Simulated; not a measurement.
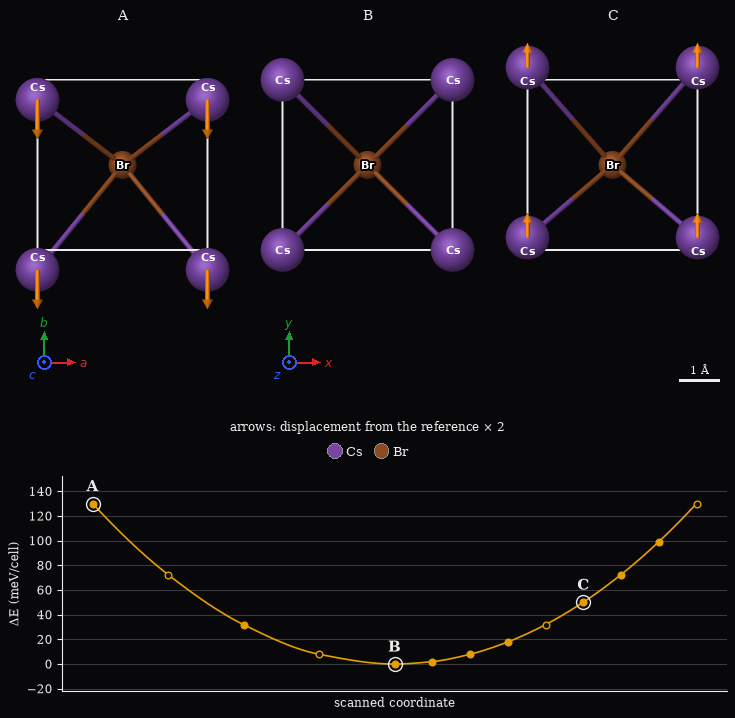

A scan of a crystal of CsBr (Pm-3m) along one coordinate. Hollow markers are points alike by symmetry, not computed again. A ball-and-stick model of the cell of the calculation, seen along the c axis. Orange arrows: displacements from the reference.

Theory: DFT r2SCAN, scalar-relativistic, plane waves, PAW. (plane-wave cutoff 500 eV; k-point mesh 6 × 6 × 6; occupations gaussian; smearing width 0.05 eV; no spin polarisation). Energies (free energies at the smearing named) are counted from the cell as listed in its source, which wasn't relaxed.

Which coordinate changes from frame to frame?

The whole Cs sublattice is shifted rigidly, along Cartesian [0 1 0], all else fixed. In the frames the displacement is −0.50 Å (A), 0.00 Å (B), 0.3125 Å (C). Of the computed points the lowest is at the displacement 0.00 Å, 0.0 meV/cell. At the ends of the scan the energy is 130.1 meV/cell (−0.50 Å) and 130.1 meV/cell (0.50 Å). A fit over the points gives a curvature at zero of about 1 eV/Å² per cell. The well is symmetric. At the highest point the shortest interatomic distance is 3.45 Å, against 3.71 Å in the reference. The distortion takes the space group from Pm-3m to P4mm.

Run times: 9 of the runs behind this (r2SCAN single point; inputs of 2 atoms) took 5 to 11 s of wall time each (median 6 s), on one thread of Arm Neoverse N1 or virtual AMD Turin (Zen 5). Launch command of the longest: `dft run input.yaml --threads 1 --pin off --max-ram 2560MiB --backend cpu --events-out ev --progress --plain --runs-dir out`. The hosts were shared with other jobs. The program was a development build.
